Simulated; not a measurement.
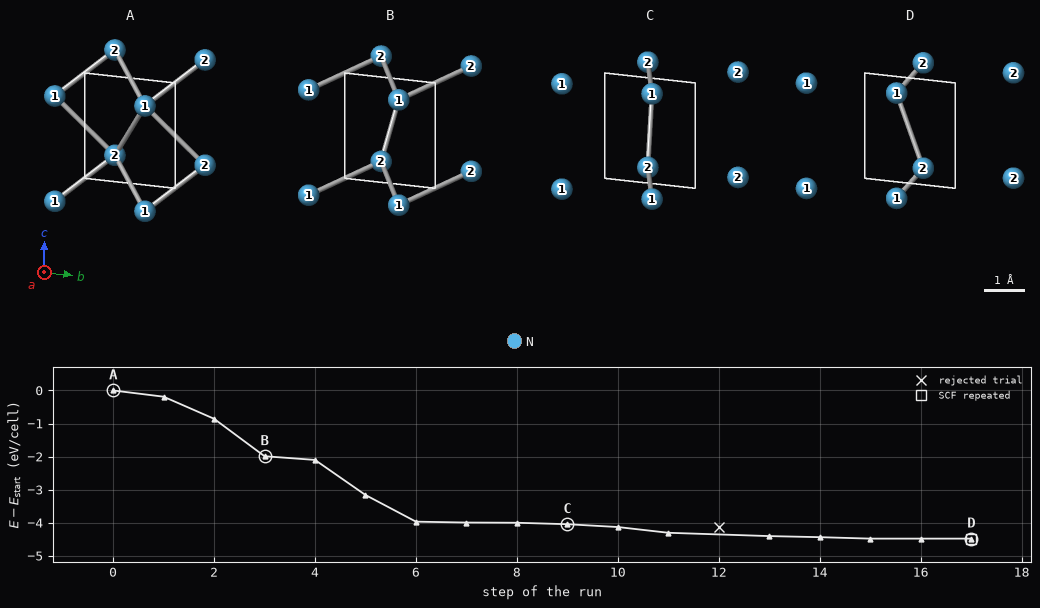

Frames of a relaxation of crystalline N (set up in P-1) (coarse preliminary run), marked on the history of the run. A ball-and-stick model of the cell of the calculation, reduced to other axes, seen along the a axis. Lengths and directions refer to the drawn axes.

Case: input drawn at random.

Theory: DFT PBE, scalar-relativistic, plane waves, PAW. (plane-wave cutoff 220 eV; occupations gaussian; smearing width 0.1 eV; no spin polarisation; atoms relaxed in a fixed cell; force threshold 0.02 eV/Å; at most 30 steps)

Describe the path.

The energy falls by 4.479 eV per cell of the calculation in 15 accepted moves (17 points after the start). The largest force component goes from 1.5 to 0.0036 eV/Å. The line search rejected the trial step at point 12 of the run, counted from 0. 1 step only repeated the SCF at the same geometry. The largest moves, 0.88 Å, are those of N1 and N2. N1 goes along [0 −3 1]. The lattice vectors keep their values. Near-neighbour distances that change, for instance: N1–N2 2.129 → 3.701 Å, N1–N2 (another image) 1.906 → 3.079 Å, N1–N2 (another image) 1.919 → 2.870 Å, N1–N2 (another image) 1.977 → 1.078 Å. The space group stays P-1 (No. 2). From step 0 to 3: N atoms move most (0.38 Å), energy −1.988 eV per cell of the calculation. From step 3 to 9: N atoms move most (0.24 Å), energy −2.056 eV per cell of the calculation. From step 9 to 17: N atoms move most (0.43 Å), energy −0.436 eV per cell of the calculation.

```json
{"step": "0", "E − E(0), meV/atom": "0.00", "largest force component, eV/Å": "1.4983", "note": ""}
{"step": "1", "E − E(0), meV/atom": "-94.27", "largest force component, eV/Å": "1.7442", "note": ""}
{"step": "2", "E − E(0), meV/atom": "-427.95", "largest force component, eV/Å": "1.5514", "note": ""}
{"step": "3", "E − E(0), meV/atom": "-994.04", "largest force component, eV/Å": "6.4935", "note": ""}
{"step": "4", "E − E(0), meV/atom": "-1050.22", "largest force component, eV/Å": "26.2469", "note": ""}
{"step": "5", "E − E(0), meV/atom": "-1580.20", "largest force component, eV/Å": "8.1725", "note": ""}
{"step": "6", "E − E(0), meV/atom": "-1983.22", "largest force component, eV/Å": "1.0414", "note": ""}
{"step": "7", "E − E(0), meV/atom": "-1996.58", "largest force component, eV/Å": "0.4555", "note": ""}
{"step": "8", "E − E(0), meV/atom": "-1999.82", "largest force component, eV/Å": "1.4822", "note": ""}
{"step": "9", "E − E(0), meV/atom": "-2021.92", "largest force component, eV/Å": "0.7422", "note": ""}
{"step": "10", "E − E(0), meV/atom": "-2064.58", "largest force component, eV/Å": "1.2668", "note": ""}
{"step": "11", "E − E(0), meV/atom": "-2151.33", "largest force component, eV/Å": "0.7297", "note": ""}
{"step": "12", "E − E(0), meV/atom": "-2063.49", "largest force component, eV/Å": "6.0685", "note": "rejected"}
{"step": "13", "E − E(0), meV/atom": "-2201.51", "largest force component, eV/Å": "0.5953", "note": ""}
{"step": "14", "E − E(0), meV/atom": "-2217.81", "largest force component, eV/Å": "2.5225", "note": ""}
{"step": "15", "E − E(0), meV/atom": "-2239.65", "largest force component, eV/Å": "0.0962", "note": ""}
{"step": "16", "E − E(0), meV/atom": "-2239.70", "largest force component, eV/Å": "0.0036", "note": ""}
{"step": "17", "E − E(0), meV/atom": "-2239.70", "largest force component, eV/Å": "0.0036", "note": "same geometry, SCF repeated"}
```

Limits of the set-up: the cutoff lies below the recommended one.

Time and hardware: the PBE relaxation behind this (2 atoms in its input) took 7.6 s on one thread (processor not recorded). Command: `dft run input.yaml --threads 1 --pin off --max-ram 1331MiB --backend cpu --events-out ev --progress --plain --runs-dir out`. The program was a development build.
